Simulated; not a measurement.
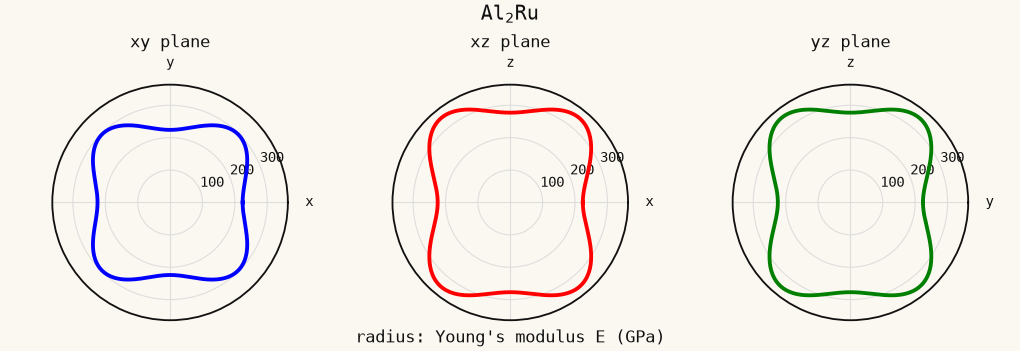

Method: elastic stress-strain coefficients at zero temperature from small strains of the given cell, Voigt order xx yy zz yz xz xy, Cartesian axes of the cell vectors; plane waves with PAW datasets, Γ-centred k mesh. Level: PBEsol, no spin polarisation.

```tsv
setting	value
wave cutoff	420 eV
k mesh	18×18×18
occupations	Fermi–Dirac
smearing width	0.15 eV
ions	clamped
strain amplitude	0.005
```

Starting cell:
```yaml
crystal:
  lattice:
    - [-1.56239, 1.56239, 4.20627]
    - [1.56239, -1.56239, 4.20627]
    - [1.56239, 1.56239, -4.20627]
  atoms:
    - { symbol: Al, position: [0.65893, 0.65893, 0.00000] }
    - { symbol: Al, position: [0.34107, 0.34107, 0.00000] }
    - { symbol: Ru, position: [0.00000, 0.00000, 0.00000] }
```

Caption: Young's modulus as a function of direction in the xy, xz and yz planes for Al₂Ru, space group I4/mmm (No. 139).

Over all directions E runs from 224 to 366 GPa, a ratio of 1.63. E is 224 GPa along x, 224 GPa along y and 277 GPa along z, and 360 GPa along the body diagonal x + y + z. The Hill averages are K = 182 GPa and G = 127 GPa with the ions clamped, Poisson's ratio 0.22; K/G = 1.43, below Pugh's empirical 1.75, a sign of brittle behaviour.

Caveats: metal sensitive to the k mesh.
